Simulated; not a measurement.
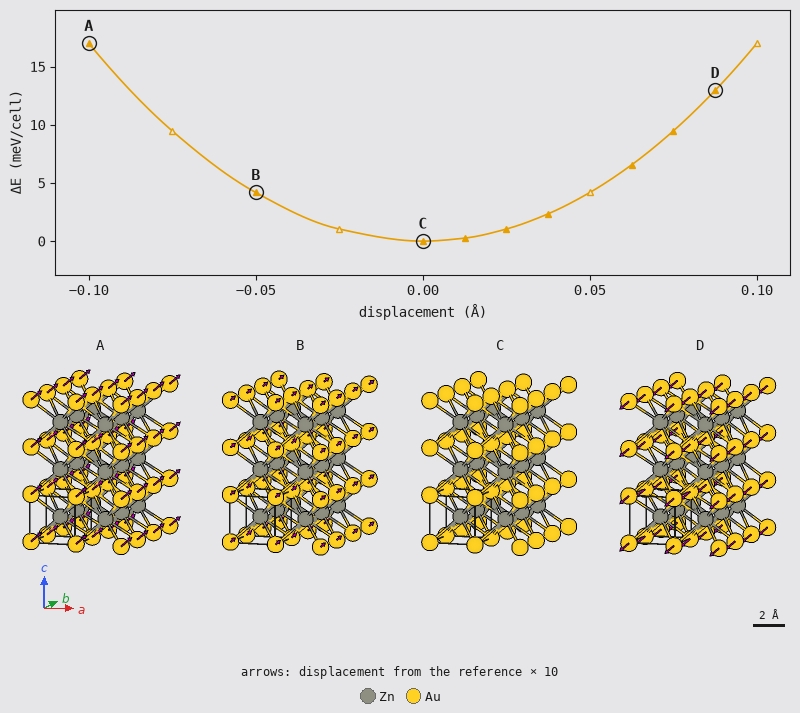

A scan of a crystal of ZnAu (Pm-3m): the whole Au sublattice is shifted rigidly, towards the nearest copy of atom 1 (Zn) at 2.725 Å, all else fixed. The lettered frames are marked on the plot. Hollow markers are points alike by symmetry, not computed again. Style: ball-and-stick. Shown: the cell of the calculation, repeated 2 × 3 × 3 with one cell outlined, slightly off an axis. Purple arrows: displacements from the reference.

These are results of an electronic-structure code, DFT PBEsol, scalar-relativistic, plane waves, PAW, not measurements. Settings: plane-wave cutoff 420 eV; k-point mesh 16 × 16 × 16; occupations gaussian; smearing width 0.15 eV; no spin polarisation. Energies (free energies at the smearing named) are counted from the cell as listed in its source, which wasn't relaxed.

Question: What does the scan show?

Answer: Of the computed points the lowest is at the displacement 0.00 Å, 0.0 meV/cell. At the ends of the scan the energy is 17.0 meV/cell (−0.10 Å) and 17.0 meV/cell (0.10 Å). A fit over the points gives a curvature at zero of about 3.3 eV/Å² per cell. The well is symmetric. At the highest point the shortest interatomic distance is 2.62 Å, against 2.73 Å in the reference. The distortion takes the space group from Pm-3m to R3m.

The computed points:

```tsv
displacement (Å)	ΔE (meV/cell)
−0.1000	17.0
−0.0750	9.5
−0.0500	4.2
−0.0250	1.0
0.0000	0.0
0.0125	0.3
0.0250	1.0
0.0375	2.3
0.0500	4.2
0.0625	6.6
0.0750	9.5
0.0875	12.9
0.1000	17.0
```

Points that are alike by symmetry were computed once.

Run times: 9 of the runs behind this (PBEsol single point; inputs of 2 atoms) needed 4.8 to 31 s of wall time each (median 20 s), on one thread of Arm Neoverse V2. Launch command: `dft run input.yaml --threads 1 --pin off --max-ram 2560MiB --backend cpu --events-out ev --progress --plain --runs-dir out`. The hosts were shared, and the program was a development build.
